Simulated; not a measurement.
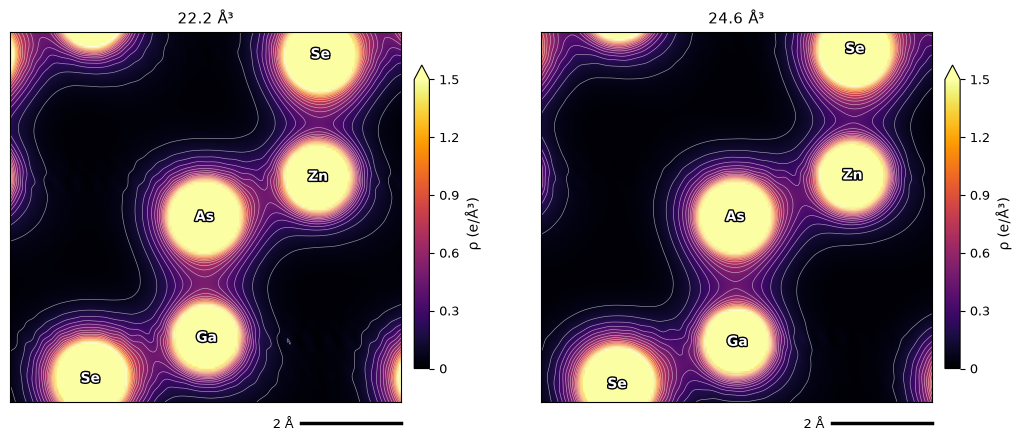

ZnGaAsSe. The valence electron density of cells scaled evenly to different volumes (given per atom above each panel), on the (101̄) plane of each (indices in the axes of the cell below), at one length scale and on one colour scale.

A structure from a database of computed crystals, not necessarily the ambient phase.

All numbers below come from Kohn-Sham DFT of a periodic cell, PBE, built-in PAW.

The density is the valence pseudo-density of a PAW calculation; it isn't the true density close to the nuclei.

The largest cell:

```
Se As Ga Zn
1.0
     4.11096    0.00000    0.00000
    -2.05548    1.18673    6.72802
     2.05548   -3.56020    0.00000
Se As Ga Zn
1 1 1 1
Direct
  0.37573 0.12718 0.37573
  0.87454 0.62363 0.87454
  0.50160 0.50481 0.50160
  0.99813 0.99438 0.99813
```

| volume (Å³/atom) | Zn–As contact in the plane (Å) | ρ at its midpoint (e/Å³) | pressure (GPa) | gap on the mesh (eV) | 
| --- | --- | --- | --- | --- |
| 22.25 | 2.412 | 0.490 | 4.2 | 0.91 | 
| 22.72 | 2.429 | ? | ? | ? | 
| 24.62 | 2.494 | 0.430 | −2.1 | 0.32 | 

Q: What values belong in the row with question marks?

A: Over the known rows ln ρ falls by 1.59 per Å of Zn–As distance (the line through the two), which gives 0.477 e/Å³ at 2.429 Å; the calculation gives 0.477 e/Å³. For the pressure, a straight line in volume between the neighbouring rows gives 3.0 GPa; the calculation gives 2.6, lower because pressure rises ever faster on compression. For the gap on the mesh, a straight line in volume between the neighbouring rows gives 0.79 eV; the calculation gives 0.78.

Time and hardware: 3 timed runs behind this (PBE single point; inputs of 4 atoms) took 3.6 to 4.1 s of wall time each, on 2 threads of AMD EPYC 9B45 (Zen 5). Launch command: `dft run input.yaml --threads 2 --pin off --max-ram 5120MiB --backend cpu --events-out ev --progress --plain --runs-dir out`. The hosts were shared with other jobs. The program was a development build.
